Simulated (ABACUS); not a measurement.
# Electronic-structure run of KCl (part 2 of 2)

The same run, continued: KCl (2 atoms in the cell); Kohn-Sham DFT of a periodic cell, RPBE, SG15 ONCV 1.2 PBE, no spin polarisation (ABACUS 3.10.1); cutoff 1006.82 eV, 6×6×6 k-mesh, fermi-dirac of 0.05 eV. The structure derives from an entry of the Crystallography Open Database.

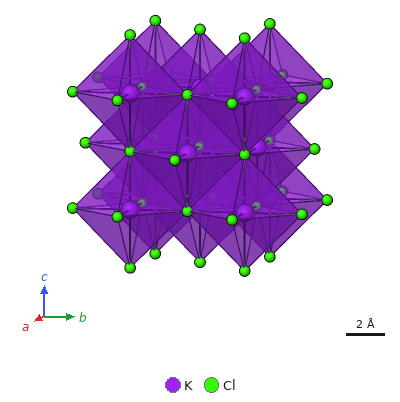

**Figure 1.** The input geometry (polyhedral view of the cell 4 times as large as that of the calculation, set on its symmetry axes, seen slightly off an axis; polyhedra are completed across the faces of the cell).

## Log, continued
```
----------------------------------------------------------
     Energy           Rydberg                 eV
----------------------------------------------------------
 E_KohnSham     -87.3911169088       -1189.0171445444
 E_Harris       -87.4002645380       -1189.1416044239
 E_Fermi        0.2675618562         3.6403658116
----------------------------------------------------------

 PW ALGORITHM --------------- ION=   1  ELEC=   4--------------------------------

 Density error is 2.37453655112e-05
                          Error Threshold = 8.02753209434e-06
----------------------------------------------------------
     Energy           Rydberg                 eV
----------------------------------------------------------
 E_KohnSham     -87.3913232323       -1189.0199517192
 E_Harris       -87.3999116077       -1189.1368025614
 E_Fermi        0.2650008501         3.6055215365
----------------------------------------------------------

 PW ALGORITHM --------------- ION=   1  ELEC=   5--------------------------------

 Density error is 1.43326846866e-06
                          Error Threshold = 1.48408534445e-07
----------------------------------------------------------
     Energy           Rydberg                 eV
----------------------------------------------------------
 E_KohnSham     -87.3913384382       -1189.0201586054
 E_Harris       -87.3912207926       -1189.0185579550
 E_Fermi        0.2647797174         3.6025128711
----------------------------------------------------------

 PW ALGORITHM --------------- ION=   1  ELEC=   6--------------------------------

 Density error is 3.74580956707e-08
                          Error Threshold = 8.95792792914e-09
----------------------------------------------------------
     Energy           Rydberg                 eV
----------------------------------------------------------
 E_KohnSham     -87.3913401721       -1189.0201821973
 E_Harris       -87.3903074299       -1189.0061310184
 E_Fermi        0.2647875261         3.6026191140
----------------------------------------------------------

 PW ALGORITHM --------------- ION=   1  ELEC=   7--------------------------------

 Density error is 6.80960211606e-09
                          Error Threshold = 2.34113097942e-10
----------------------------------------------------------
     Energy           Rydberg                 eV
----------------------------------------------------------
 E_KohnSham     -87.3913402379       -1189.0201830925
 E_KS(sigma->0) -87.3913402379       -1189.0201830925
 E_Harris       -87.3916406430       -1189.0242703131
 E_band         -9.5710373268        -130.2206434154
 E_one_elec     -31.4652190692       -428.1062681587
 E_Hartree      20.4516788673        278.2593662613
 E_xc           -14.7109199908       -200.1523346975
 E_Ewald        -61.6668800452       -839.0209464975
 E_entropy(-TS) 0.0000000000         0.0000000000
 E_descf        0.0000000000         0.0000000000
 E_exx          0.0000000000         0.0000000000
 E_Fermi        0.2648565282         3.6035579356
----------------------------------------------------------

 charge density convergence is achieved
 final etot is -1189.0201831 eV
 EFERMI = 3.6035579356 eV

 STATE ENERGY(eV) AND OCCUPATIONS    NSPIN == 1
 1/4 kpoint (Cartesian) = 0.0000 0.0000 0.0000 (4573 pws)
       1       -26.3238     0.00925926
       2       -11.1016     0.00925926
       3       -9.77661     0.00925926
       4       -9.77661     0.00925926
       5       -9.77661     0.00925926
       6       0.966567     0.00925926
       7       0.966567     0.00925926
       8       0.966567     0.00925926
       9        6.52445    3.94493e-28
      10        9.57497    1.25762e-54
      11        9.57497    1.25762e-54
      12        9.57497    1.25762e-54
      13        10.3882    1.08644e-61
      14        10.3882    1.08644e-61
      15        14.4113        0.00000
      16        17.1524        0.00000
      17        17.1524        0.00000
      18        17.1524        0.00000

 2/4 kpoint (Cartesian) = 0.026485 0.026485 0.026485 (4510 pws)
       1       -26.3213      0.0740741
       2       -11.1579      0.0740741
       3       -9.77872      0.0740741
       4       -9.77872      0.0740741
       5       -9.70673      0.0740741
       6       0.675470      0.0740741
       7       0.884791      0.0740741
       8       0.884791      0.0740741
       9        7.14133    1.38335e-32
      10        9.43293    1.72340e-52
      11        9.90913    1.25925e-56
      12        9.90913    1.25925e-56
      13        10.7495    6.32183e-64
      14        10.7495    6.32183e-64
      15        15.0955        0.00000
      16        16.2016        0.00000
      17        16.3414        0.00000
      18        16.3414        0.00000

 3/4 kpoint (Cartesian) = 0.052969 0.052969 0.052969 (4546 pws)
       1       -26.3163      0.0740741
       2       -11.2571      0.0740741
       3       -9.78289      0.0740741
       4       -9.78289      0.0740741
       5       -9.57979      0.0740741
       6       0.186926      0.0740741
       7       0.729457      0.0740741
       8       0.729457      0.0740741
       9        8.36332    3.36404e-43
      10        9.51140    3.58736e-53
      11        10.8080    1.96346e-64
      12        10.8080    1.96346e-64
      13        11.6678    6.67920e-72
      14        11.6678    6.67920e-72
      15        13.9181        0.00000
      16        14.5007        0.00000
      17        14.5007        0.00000
      18        16.7845        0.00000

 4/4 kpoint (Cartesian) = 0.079454 0.079454 0.079454 (4512 pws)
       1       -26.3138      0.0370370
       2       -11.3017      0.0370370
       3       -9.78497      0.0370370
       4       -9.78497      0.0370370
       5       -9.52102      0.0370370
       6     -0.0261849      0.0370370
       7       0.655469      0.0370370
       8       0.655469      0.0370370
       9        8.91676    2.62248e-48
      10        9.83385    2.83780e-56
      11        11.5963    1.39563e-71
      12        11.5963    1.39563e-71
      13        12.6666    7.04285e-81
      14        12.6666    7.04285e-81
      15        12.9544    2.23140e-83
      16        12.9544    2.23140e-83
      17        13.2757    3.61131e-86
      18        16.1151        0.00000

------------------------------------------------------------------------------------------
 TOTAL-FORCE (eV/Angstrom)
------------------------------------------------------------------------------------------
                        K1         0.0000000000         0.0000000000         0.0000000000
                       Cl1         0.0000000000         0.0000000000         0.0000000000
------------------------------------------------------------------------------------------

----------------------------------------------------------------
 TOTAL-STRESS (KBAR)
----------------------------------------------------------------
        22.8757159631        -0.0000000000         0.0000000000
         0.0000000000        22.8757159631        -0.0000000000
         0.0000000000        -0.0000000000        22.8757159631
----------------------------------------------------------------
 TOTAL-PRESSURE: 22.875716 KBAR

 --------------------------------------------
 !FINAL_ETOT_IS -1189.0201830924702335 eV
 --------------------------------------------
```

## Standard output
```
ABACUS v3.10.1

               Atomic-orbital Based Ab-initio Computation at UStc

 dft_functional readin is: GGA_X_RPBE+GGA_C_PBE
 dft_functional in pseudopot file is: PBE
 Please make sure this is what you need
 dft_functional readin is: GGA_X_RPBE+GGA_C_PBE
 dft_functional in pseudopot file is: PBE
 Please make sure this is what you need

%%%%%%%%%%%%%%%%%%%%%%%%%%%%%%%%%%%%%%%%%%%%%%%%%%%%%%%%%%%%%%%%%%%%%%%%%%%%%%%%%%%%%%%%%%%%%%%%%%%%%%%%%
 Warning: the number of valence electrons in pseudopotential > 1 for K: [Ar] 4s1
 Pseudopotentials with additional electrons can yield (more) accurate outcomes, but may be less efficient.
 If you're confident that your chosen pseudopotential is appropriate, you can safely ignore this warning.
%%%%%%%%%%%%%%%%%%%%%%%%%%%%%%%%%%%%%%%%%%%%%%%%%%%%%%%%%%%%%%%%%%%%%%%%%%%%%%%%%%%%%%%%%%%%%%%%%%%%%%%%%

 UNIFORM GRID DIM        : 48 * 48 * 48
 UNIFORM GRID DIM(BIG)   : 48 * 48 * 48
func,idGGA_X_RPBE 117
func,idGGA_C_PBE 130
 ---------------------------------------------------------
 Self-consistent calculations for electrons
 ---------------------------------------------------------
 SPIN    KPOINTS         PROCESSORS  THREADS
 1       16              4           4
 ---------------------------------------------------------
 Use plane wave basis
 ---------------------------------------------------------
 ELEMENT NATOM       XC
 K       1
 Cl      1
 ---------------------------------------------------------
 Initial plane wave basis and FFT box
 ---------------------------------------------------------
 -------------------------------------------
 SELF-CONSISTENT :
 -------------------------------------------
 START CHARGE      : atomic
 ITER       ETOT/eV          EDIFF/eV         DRHO
 DA1     -1.18832354e+03   0.00000000e+00   1.7756e-01
 DA2     -1.18899380e+03  -6.70251880e-01   1.1992e-02
 DA3     -1.18901714e+03  -2.33490039e-02   1.2844e-03
 DA4     -1.18901995e+03  -2.80717480e-03   2.3745e-05
 DA5     -1.18902016e+03  -2.06886195e-04   1.4333e-06
 DA6     -1.18902018e+03  -2.35918245e-05   3.7458e-08
 DA7     -1.18902018e+03  -8.95220055e-07   6.8096e-09
----------------------------------------------------------------
 TOTAL-STRESS (KBAR)
----------------------------------------------------------------
        22.8757159631        -0.0000000000         0.0000000000
         0.0000000000        22.8757159631        -0.0000000000
         0.0000000000        -0.0000000000        22.8757159631
----------------------------------------------------------------
 TOTAL-PRESSURE: 22.875716 KBAR
```

The run was set up as follows.

## The input
```
INPUT_PARAMETERS
suffix              KCl
calculation         scf
basis_type          pw
pseudo_dir          ./
symmetry            1
dft_functional      GGA_X_RPBE+GGA_C_PBE
ecutwfc             74
pseudo_rcut         10
nspin               1
nbands              18
ks_solver           dav
smearing_method     fd
smearing_sigma      0.00367493
scf_thr             1e-08
scf_nmax            100
mixing_type         broyden
mixing_beta         0.7
cal_force           1
cal_stress          1
out_chg             1
kpar                4
```

## File STRU
```
ATOMIC_SPECIES
K 39.0983 K_ONCV_PBE-1.2.upf
Cl 35.4500 Cl_ONCV_PBE-1.2.upf

LATTICE_CONSTANT
1.8897261246

LATTICE_VECTORS
0.0000000000 3.1464700000 3.1464700000
3.1464700000 0.0000000000 3.1464700000
3.1464700000 3.1464700000 0.0000000000

ATOMIC_POSITIONS
Direct

K
0.0
1
0.0000000000 0.0000000000 0.0000000000 1 1 1

Cl
0.0
1
0.5000000000 0.5000000000 0.5000000000 1 1 1
```

## File KPT
```
K_POINTS
0
Gamma
6 6 6 0 0 0
```

Run as:
```bash
OMP_NUM_THREADS=1 mpirun -np 4 abacus > log
```

## Key numbers

| quantity | value |
| --- | --- |
| outcome | converged |
| space group (tolerance 0.01 Å) | Fm-3m (225) |
| electrons treated | 16 |
| free energy | −1189.0202 eV |
| Fermi energy of the self-consistent step | 3.604 eV |
| gap on the k-point mesh | 5.56 eV |
| pressure | 2.29 GPa |
| largest force (length of the vector) | under 0.001 eV/Å |
| hardware | 4 threads of Intel Xeon (Sapphire Rapids), 16 GiB of memory available, shared host |
